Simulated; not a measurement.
Consider GaAs.

```xyz
12
Lattice="2.8014 -5.6028 2.8014 2.8014 0.0000 -2.8014 4.2021 8.4042 4.2021" Properties=species:S:1:pos:R:3 pbc="T T T"
Ga    4.4357    4.4357    4.4357
Ga    7.2371    1.6343    4.4357
Ga    4.4357    1.6344    1.6343
Ga    4.4357   -1.1670    4.4357
Ga    1.6343   -1.1671    1.6343
Ga    4.4357   -3.9685    1.6343
As    5.8364    5.8364    3.0350
As    5.8364    3.0350    5.8364
As    3.0350    3.0350    3.0350
As    5.8364    0.2336    3.0350
As    3.0350    0.2337    0.2337
As    3.0350   -2.5677    3.0350
```

Space group Cm; a point of a scan over the structure, not its minimum; not relaxed (largest force 0.5 eV/Å); PAW files of the earlier set (soft_1).

These are results of DFT LDA, scalar-relativistic, plane waves, PAW, not measurements.

Question: Predict the valence pseudo-density and electron localisation function between the atoms.

Answer: Ga–As (2.43 Å): ρ is about 0.51 e/Å³ halfway; the ELF peaks at about 0.75 between the atoms.

Question: Does the calculation give a band gap?

Answer: It has no gap at the Fermi level in this calculation.

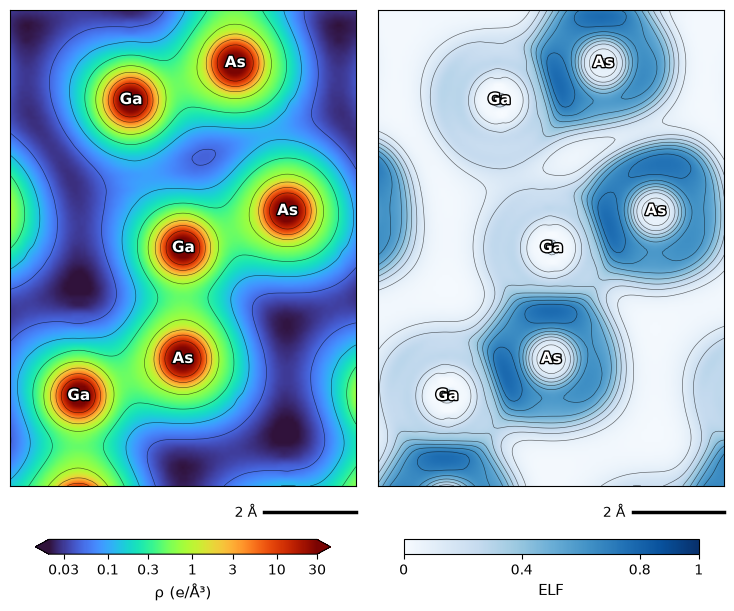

Computed valence pseudo-density and electron localisation function on the (010) plane of the conventional cell, in this order. 

In a PAW calculation such maps are meaningful between the atoms, not at the nuclei.

The LDA single point behind this (6 atoms in its input) needed 3.6 min of wall time on 2 threads of Arm Neoverse N1, with a peak memory of 1 GiB. Launch command: `dft run input.yaml --threads 2 --pin off --max-ram 4096MiB --backend cpu --events-out ev --progress --plain --runs-dir out`. The host was shared, so the time is rough. The program was a development build.
